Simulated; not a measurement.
# LuAu2 (I4/mmm): convergence with k mesh

Aim: find how far k mesh must go before the results for LuAu2 settle, at LDA. This setting moves, with any that are tied to it; all else stays.

Program: an electronic-structure code. These are calculated values, not measurements. Logs are shortened: lines on timing, memory, paths and dates and some standing lists are left out, and cuts for length are marked.

## Step 1: Starting point

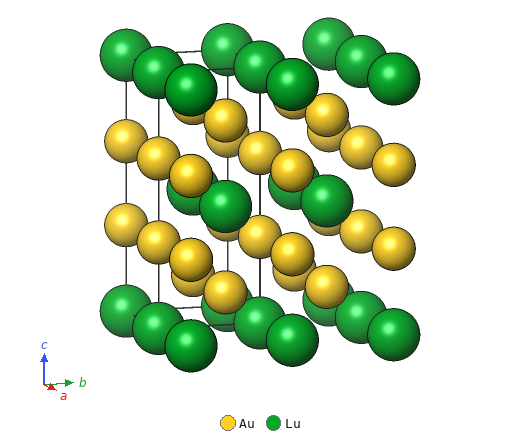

The structure, seen slightly off an axis (gold amber, lutetium green).

The cell comes from a database or a generator and needn't be the stable form of this composition.

## Step 2: With k mesh 3 × 3 × 3

The input, input.yaml:

```yaml
crystal:
  lattice:
    - [-1.8224689, 1.8224689, 4.44870618]
    - [1.8224689, -1.8224689, 4.44870618]
    - [1.8224689, 1.8224689, -4.44870618]
  atoms:
    - { symbol: Au, position: [0.33605799, 0.33605799, 0.0] }
    - { symbol: Au, position: [0.66394201, 0.66394201, 0.0] }
    - { symbol: Lu, position: [0.0, 0.0, 0.0] }
hamiltonian:
  xc: lda
  pseudopotentials: { kind: paw }
kpoints:
  mp_grid: { grid: [3, 3, 3] }
scf:
  occupations: { method: gaussian, width: 0.05 }
output:
  forces: true
  stress: true
  eigenvalues: true
```

Potentials or basis: built-in PAW.

Launch:

```sh
$ dft run input.yaml --threads 2 --pin off --max-ram 5632MiB --backend cpu --events-out ev --progress --plain --runs-dir out
```

What it wrote:

```text
Warning: RAYON_NUM_THREADS=2 ignored (pool sized by the plan → 2); use --threads N
Engine: dft, x86_64-unknown-linux-gnu
Pseudopotentials: kind: paw
Pseudopotential: Au, paw, valence charge 19, recommended cutoff 420 eV (normal), Au.paw
Pseudopotential: Lu, paw, valence charge 25, recommended cutoff 420 eV (normal), Lu.paw
Functional definition: SPW92
  exchange = slater_x
  correlation = pw_c
Crystal: 3 atoms, lattice volume = 59.104 Å³
Basis set: ecut = 420 eV, 1147 PW (Γ)
Bands: 38, of which v1, the nominal top of the filled ones, is band 32 counted from 1 (31 counted from 0)
Symmetry: 16 space group operations
Space group: I4/mmm (ITA 139), of the structure as read, at distance tolerance 3.9e-5 Å
k-points: 6 of 27
Non-local potential: Au, projectors of the file, l = 0: 3, l = 1: 2, l = 2: 2, l = 3: 1
Non-local potential: Lu, projectors of the file, l = 0: 3, l = 1: 2, l = 2: 2, l = 3: 3
PAW form: soft (Blöchl's): semilocal exchange-correlation on the pseudo side does not see the compensation charge
PAW frozen core: Au, regenerated for the run's functional, and the local potential with it (the file was generated under x = pbe(κ = 0.804, μ = 0.2195149727645171), c = pbe(β = 0.06672455060314922))
PAW frozen core: Lu, regenerated for the run's functional, and the local potential with it (the file was generated under x = pbe(κ = 0.804, μ = 0.2195149727645171), c = pbe(β = 0.06672455060314922))
PAW one-centre angular grid: Au, 590 points (default); XC on 64 Gauss nodes
PAW one-centre angular grid: Lu, 590 points (default); XC on 64 Gauss nodes
Initial density: superposition of atomic densities (neutral atoms: chi_scale 0, normalization atom), corrected by the library's trained network
Initial wavefunctions: pseudopotential atomic-orbital guess
Functional: x = slater, c = lda
[... 16 lines left out ...]
Entropy (-TS):   -0.007417 eV (-2.472 meV/atom)
Fermi energy:    18.677072 eV
--- Per-component energies (eV) ---
  E_band       = -395.391352
  E_kinetic    = 1630.556794
  E_local      = -9813.191517  (includes V_loc(G=0)·N_el)
  E_nonlocal   = 745.368219
  E_hartree    = 4120.047885
  E_xc         = -671.949402
  E_vxc        = -810.697127  (∫ρ·V_xc dr)
  E_paw        = -25981.277369  (= ΣΔE_a)
  E_vpaw       = -387.533608  (= ΣTr[D̂ρ^β])
  E_aug_tail   = 0.002573  (compensation charges beyond the density's cutoff)
  E_ewald      = -10258.203979
  E_core_change = 3.364070  (= ΣΔE_core)
  E_smearing   = -0.007417  (= −TS)
  E_closure    = -0.000000  (closes the sum)
  Σ components = -40225.290143   (vs F -40225.290143, Δ=0.00e0)
--- Forces (eV/Å), atoms counted from 1 ---
  atom   1  Au     0.00000000    -0.00000000    -0.06605190
  atom   2  Au    -0.00000000    -0.00000000     0.06605190
  atom   3  Lu     0.00000000     0.00000000     0.00000000
  max |Σ_I F_I| component: 3.82e-17 eV/Å
--- Stress (GPa, compression-positive) ---
       -4.470673       0.000000       0.000000
        0.000000      -4.470673      -0.000000
        0.000000       0.000000     -11.895684
  P = ⅓ Tr σ = -6.9457 GPa (-69.457 kbar)
--- Band table (eV; the first three rows and the last of 6) ---
  k-point 0: bands = ["-87.5956", "-87.5898", "-38.9740", "-38.8947", "-38.8801", "-38.8801", "-38.8389", "-38.8389", "-37.4547", "-8.1889", "-8.1150", "-8.1150", "9.7234", "12.7654", "13.3999", "13.4522", "13.5059", "13.5546", "13.5546", "13.6461", "13.6838", "13.7321", "13.7321", "13.8513", "13.8775", "14.0611", "14.0611", "14.3424", "14.3424", "15.2664", "17.5298", "20.2477", "20.5146", "20.5830", "20.5830", "23.5632", "26.1606"]
  k-point 1: bands = ["-87.5940", "-87.5913", "-38.9651", "-38.9082", "-38.8881", "-38.8796", "-38.8417", "-38.8383", "-37.4467", "-8.2319", "-8.2286", "-8.1656", "11.7124", "12.6483", "13.1016", "13.4115", "13.5767", "13.6262", "13.6710", "13.6917", "13.7141", "13.7171", "13.7238", "13.7653", "13.8939", "14.1363", "14.4207", "14.8271", "14.8808", "15.3965", "17.9132", "18.4547", "19.4110", "20.9072", "21.5618", "21.6630", "25.8972"]
  k-point 2: bands = ["-87.5943", "-87.5910", "-38.9673", "-38.9157", "-38.8697", "-38.8641", "-38.8501", "-38.8487", "-37.4486", "-8.2469", "-8.1757", "-8.1056", "11.4903", "12.4384", "12.8846", "13.0234", "13.3206", "13.3366", "13.6203", "13.6600", "13.6990", "13.7521", "13.7747", "13.8520", "13.8594", "14.3240", "14.4836", "14.5577", "14.7193", "15.1946", "17.0869", "18.8853", "20.0165", "21.6535", "21.8630", "23.0182", "24.2629"]
  k-point 5: bands = ["-87.5929", "-87.5924", "-38.9601", "-38.9217", "-38.8729", "-38.8728", "-38.8456", "-38.8438", "-37.4473", "-8.2454", "-8.1815", "-8.1048", "12.1645", "12.1911", "12.5165", "12.9623", "13.1563", "13.2026", "13.6539", "13.6812", "13.6967", "13.7030", "13.7048", "13.7711", "13.7956", "14.8371", "14.9681", "15.2567", "15.3050", "15.3164", "15.4780", "17.3316", "20.9826", "21.2023", "21.4665", "23.1878", "23.4403"]
```

It took 0.33 s on 2 threads of AMD EPYC 9R45 (Zen 5), shared host; peak memory 0.38 GiB.

Results:

```
Free energy            : -40225.2901 eV
Pressure               : -6.9 GPa
Largest force          : 0.066 eV/Å
Band gap on the k mesh : none (metal or under the smearing width)
```

## Step 3: With k mesh 4 × 4 × 4

input.yaml, as its differences from that of step 2:

```diff
@@ -13,3 +13,3 @@
 kpoints:
-  mp_grid: { grid: [3, 3, 3] }
+  mp_grid: { grid: [4, 4, 4] }
 scf:
```

Potentials or basis: built-in PAW.

Launch:

```sh
$ dft run input.yaml --threads 2 --pin off --max-ram 5632MiB --backend cpu --events-out ev --progress --plain --runs-dir out
```

Wall time 1.2 s (2 threads of AMD EPYC 9R45 (Zen 5), shared host); peak memory 0.4 GiB.

What came out:

| Quantity | Value |
| --- | --- |
| Free energy | -40225.4964 eV |
| Pressure | -6.7 GPa |
| Largest force | 0.075 eV/Å |
| Band gap on the k mesh | none (metal or under the smearing width) |

## Step 4: With k mesh 5 × 5 × 5

input.yaml, as its differences from that of step 3:

```diff
@@ -13,3 +13,3 @@
 kpoints:
-  mp_grid: { grid: [4, 4, 4] }
+  mp_grid: { grid: [5, 5, 5] }
 scf:
```

Launch:

```sh
$ dft run input.yaml --threads 2 --pin off --max-ram 5632MiB --backend cpu --events-out ev --progress --plain --runs-dir out
```

It took 0.55 s on 2 threads of AMD EPYC 9R45 (Zen 5), shared host; peak memory 0.38 GiB.

Results:

```yaml
Free_energy: -40225.5566 eV
Pressure: -6.7 GPa
Largest_force: 0.069 eV/Å
Band_gap_on_the_k_mesh: none (metal or under the smearing width)
```

## Step 5: With k mesh 6 × 6 × 6

input.yaml, as its differences from that of step 4:

```diff
@@ -13,3 +13,3 @@
 kpoints:
-  mp_grid: { grid: [5, 5, 5] }
+  mp_grid: { grid: [6, 6, 6] }
 scf:
```

Launch:

```sh
$ dft run input.yaml --threads 2 --pin off --max-ram 5632MiB --backend cpu --events-out ev --progress --plain --runs-dir out
```

It took 1.4 s on 2 threads of AMD EPYC 9R45 (Zen 5), shared host; peak memory 0.43 GiB.

What came out:

```yaml
Free_energy: -40225.5422 eV
Pressure: -6.5 GPa
Largest_force: 0.055 eV/Å
Band_gap_on_the_k_mesh: none (metal or under the smearing width)
```

## Step 6: With k mesh 7 × 7 × 7

input.yaml, as its differences from that of step 5:

```diff
@@ -13,3 +13,3 @@
 kpoints:
-  mp_grid: { grid: [6, 6, 6] }
+  mp_grid: { grid: [7, 7, 7] }
 scf:
```

Potentials or basis: built-in PAW.

Launch:

```sh
$ dft run input.yaml --threads 2 --pin off --max-ram 5632MiB --backend cpu --events-out ev --progress --plain --runs-dir out
```

Run time: 0.91 s. Hardware: 2 threads of AMD EPYC 9R45 (Zen 5), shared host; peak memory 0.45 GiB.

Results (log left out):

| Property | Result |
| --- | --- |
| Free energy | -40225.5364 eV |
| Pressure | -6.5 GPa |
| Largest force | 0.044 eV/Å |
| Band gap on the k mesh | none (metal or under the smearing width) |

## Step 7: With k mesh 9 × 9 × 9

input.yaml, as its differences from that of step 6:

```diff
@@ -13,3 +13,3 @@
 kpoints:
-  mp_grid: { grid: [7, 7, 7] }
+  mp_grid: { grid: [9, 9, 9] }
 scf:
```

Launch:

```sh
$ dft run input.yaml --threads 2 --pin off --max-ram 5632MiB --backend cpu --events-out ev --progress --plain --runs-dir out
```

Run time: 1.6 s. Hardware: 2 threads of AMD EPYC 9R45 (Zen 5), shared host; peak memory 0.49 GiB.

The run converged. Its results:

| Item | Value |
| --- | --- |
| Free energy | -40225.5421 eV |
| Pressure | -6.5 GPa |
| Largest force | 0.045 eV/Å |
| Band gap on the k mesh | none (metal or under the smearing width) |

## Step 8: With k mesh 12 × 12 × 12

input.yaml, as its differences from that of step 7:

```diff
@@ -13,3 +13,3 @@
 kpoints:
-  mp_grid: { grid: [9, 9, 9] }
+  mp_grid: { grid: [12, 12, 12] }
 scf:
```

Launch:

```sh
$ dft run input.yaml --threads 2 --pin off --max-ram 5632MiB --backend cpu --events-out ev --progress --plain --runs-dir out
```

It took 3.1 s on 2 threads of AMD EPYC 9R45 (Zen 5), shared host; peak memory 0.6 GiB.

Results (log left out):

| Property | Result |
| --- | --- |
| Free energy | -40225.5407 eV |
| Pressure | -6.6 GPa |
| Largest force | 0.042 eV/Å |
| Band gap on the k mesh | none (metal or under the smearing width) |

## Step 9: With k mesh 14 × 14 × 14

input.yaml, as its differences from that of step 8:

```diff
@@ -13,3 +13,3 @@
 kpoints:
-  mp_grid: { grid: [12, 12, 12] }
+  mp_grid: { grid: [14, 14, 14] }
 scf:
```

Potentials or basis: built-in PAW.

Launch:

```sh
$ dft run input.yaml --threads 2 --pin off --max-ram 5632MiB --backend cpu --events-out ev --progress --plain --runs-dir out
```

Run time: 5.3 s. Hardware: 2 threads of AMD EPYC 9R45 (Zen 5), shared host; peak memory 0.69 GiB.

The run converged. Its results:

| Item | Value |
| --- | --- |
| Free energy | -40225.5394 eV |
| Pressure | -6.5 GPa |
| Largest force | 0.051 eV/Å |
| Band gap on the k mesh | none (metal or under the smearing width) |

## Step 10: With k mesh 17 × 17 × 17

input.yaml, as its differences from that of step 9:

```diff
@@ -13,3 +13,3 @@
 kpoints:
-  mp_grid: { grid: [14, 14, 14] }
+  mp_grid: { grid: [17, 17, 17] }
 scf:
```

Launch:

```sh
$ dft run input.yaml --threads 2 --pin off --max-ram 5632MiB --backend cpu --events-out ev --progress --plain --runs-dir out
```

Wall time 7.5 s (2 threads of AMD EPYC 9R45 (Zen 5), shared host); peak memory 0.89 GiB.

The run converged. Its results:

```yaml
Free_energy: -40225.5411 eV
Pressure: -6.5 GPa
Largest_force: 0.048 eV/Å
Band_gap_on_the_k_mesh: none (metal or under the smearing width)
```

## Step 11: Summary

| k mesh | energy less the tightest run, at zero smearing (meV/atom) | pressure (GPa) | largest force (eV/Å) | SCF cycles | CPU time (s) | peak memory (GiB) |
| --- | --- | --- | --- | --- | --- | --- |
| 3 × 3 × 3 | 84.64 | -6.95 | 0.066 | 7 | 0.56 | 0.38 |
| 4 × 4 × 4 | 14.67 | -6.74 | 0.075 | 7 | 1.5 | 0.4 |
| 5 × 5 × 5 | -4.78 | -6.66 | 0.069 | 8 | 0.99 | 0.38 |
| 6 × 6 × 6 | -0.44 | -6.51 | 0.055 | 7 | 2.1 | 0.43 |
| 7 × 7 × 7 | 1.57 | -6.49 | 0.044 | 7 | 1.7 | 0.45 |
| 9 × 9 × 9 | -0.34 | -6.49 | 0.045 | 7 | 3 | 0.49 |
| 12 × 12 × 12 | 0.11 | -6.59 | 0.042 | 7 | 6.1 | 0.6 |
| 14 × 14 × 14 | 0.62 | -6.51 | 0.051 | 7 | 9.8 | 0.69 |
| 17 × 17 × 17 | 0.00 | -6.53 | 0.048 | 7 | 15 | 0.89 |

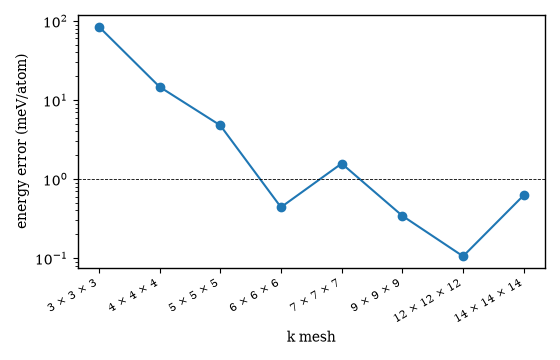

Size of the energy error against the tightest run, which is left out; errors under 0.01 meV/atom are drawn at 0.01, and the dashed line marks 1 meV/atom.

Against the tightest run, the energy stays within 1 meV/atom from 9 × 9 × 9 on; the pressure stays within 0.1 GPa from 6 × 6 × 6 on; the largest force stays within 0.005 eV/Å from 14 × 14 × 14 on. Meshes of other sizes hit other points, so gaps and Fermi surfaces needn't settle smoothly. The tightest run that finished is the yardstick and may itself not be fully converged.
